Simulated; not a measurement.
# In2S3: what the fields show

```xyz
30
Lattice="6.5368 0.0000 0.0000 -3.2684 5.6610 0.0000 0.0000 0.0000 17.5052" Properties=species:S:1:pos:R:3 pbc="T T T"
In    3.2684    1.8870    3.2967
In    0.0000    3.7740    9.1319
In    0.0000    0.0000   14.9669
In    0.0000    3.7740    5.4558
In    0.0000    0.0000   11.2908
In    3.2684    1.8870   17.1258
In    0.0000    0.0000    2.5382
In    3.2684    1.8870    8.3732
In    0.0000    3.7740   14.2084
In    0.0000    3.7740    0.3793
In    0.0000    0.0000    6.2143
In    3.2684    1.8870   12.0493
S     5.2948    1.8870    1.4587
S     2.0264    3.7740    7.2939
S     2.0264    0.0000   13.1289
S     2.2552    3.6419    1.4587
S    -1.0132    5.5290    7.2939
S    -1.0132    1.7549   13.1289
S     2.2552    0.1321    1.4587
S    -1.0132    2.0191    7.2939
S     2.2552    3.9061   13.1289
S     4.5104    0.0000    4.3763
S     1.2420    1.8870   10.2113
S    -2.0264    3.7740   16.0465
S    -2.2552    3.9061    4.3763
S     4.2816    0.1321   10.2113
S     1.0132    2.0191   16.0465
S     1.0132    1.7549    4.3763
S     4.2816    3.6419   10.2113
S     1.0132    5.5290   16.0465
```

Space group R-3c; not relaxed (largest force 0.7 eV/Å); computed pressure about 3 GPa in this cell.

Method: DFT, PAW plane waves, r2SCAN.

In a PAW calculation such maps are meaningful between the atoms, not at the nuclei.

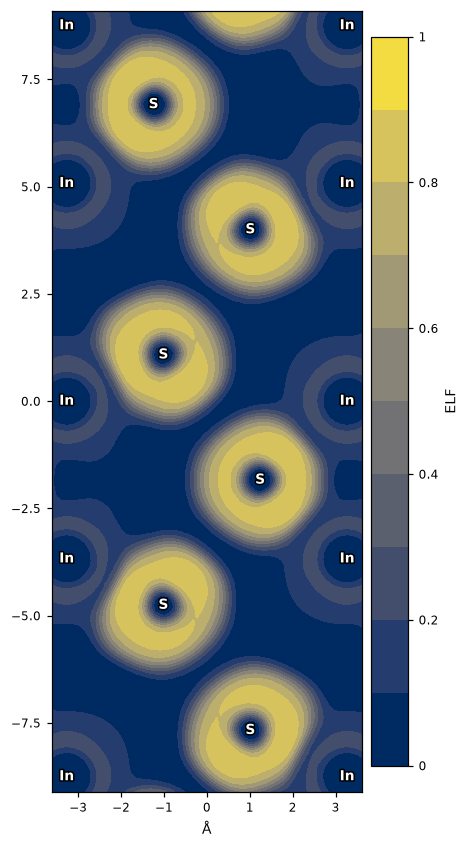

Figure 1. ELF on the (010) plane of the conventional cell.

Read the bonding off the picture.

The plane passes through In and S nuclei. In–S (2.50 Å): the ELF peaks at about 0.90 in the valence shell of S, 0.8 Å from its nucleus, and is about 0.45 at the midpoint. In–S (2.74 Å): the ELF peaks at about 0.90 in the valence shell of S, 0.9 Å from its nucleus, and drops to about 0.15 between the two atoms.

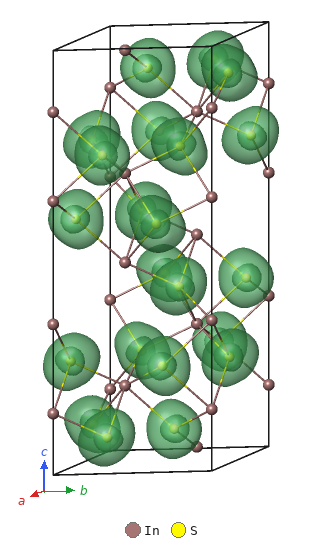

Figure 2. Isosurface of the ELF at 0.75 (green), seen slightly off an axis. Core shells are left out. Sticks mark near contacts.

Describe the localisation domains.

The surface consists of 18 regions wrapped around S (the valence shell of each), counted in one cell of 30 atoms. Any copies at cell faces, edges or corners count once.

What Bader charges does the calculation give?

Electrons move from In towards S. Bader charges: In +1.47 and S −0.98 e.

Does the calculation give a band gap?

It is gapped, with a Kohn–Sham gap of 1.2 eV on the k-point mesh, an upper bound to the gap of this method.

Time and hardware: the run behind this (10 atoms in its input) needed 3.7 min of wall time on one thread (processor not recorded). The program was a development build.
